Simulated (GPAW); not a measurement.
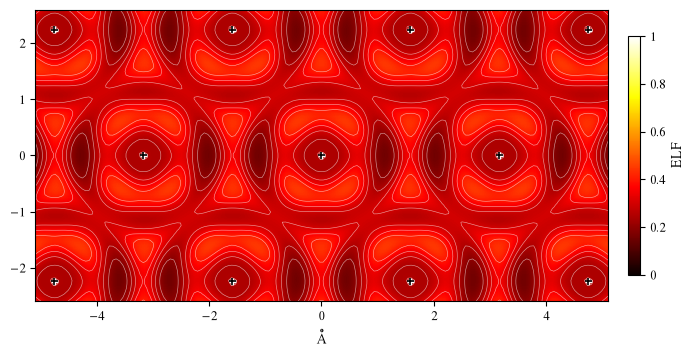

The electron localisation function on a plane through atoms (crosses mark nuclei in the plane).

Method: Kohn-Sham DFT of a periodic cell, PBE, GPAW PAW data sets (gpaw-data 1.2.1) (GPAW 26.7.0).

Candidates:
A. Mo, a = 3.17 Å, b = 3.17 Å, c = 3.17 Å, α = 90.00°, β = 90.00°, γ = 90.00°. Space group Im-3m; a cell that goes back to a database of computed crystals (as listed there, or changed since), not necessarily the ambient phase; computed pressure about −2 GPa in this cell.
B. NiO$_{2}$, a = 2.80 Å, b = 2.80 Å, c = 4.62 Å, α = 90.00°, β = 90.00°, γ = 120.00°. Space group P-3m1; a cell that goes back to a database of computed crystals (as listed there, or changed since), not necessarily the ambient phase; computed pressure about 7 GPa in this cell; spin-polarised.
C. Sb, a = 3.16 Å, b = 3.16 Å, c = 3.16 Å, α = 90.00°, β = 90.00°, γ = 90.00°. Space group Pm-3m; computed pressure about −2 GPa in this cell.

### Which system is this?

Candidate A: Mo on the (011̄) plane of the conventional cell, which holds Mo. Mo–Mo (2.74 Å): the ELF is about 0.30 at the midpoint: no localised pair shows between them.

Run times: 3 timed runs behind this (PBE single point) took 9.4 s to 2.2 min of wall time each, on one thread of AMD EPYC 7R43 (Zen 3) or Arm Neoverse V1. The hosts were shared with other jobs.
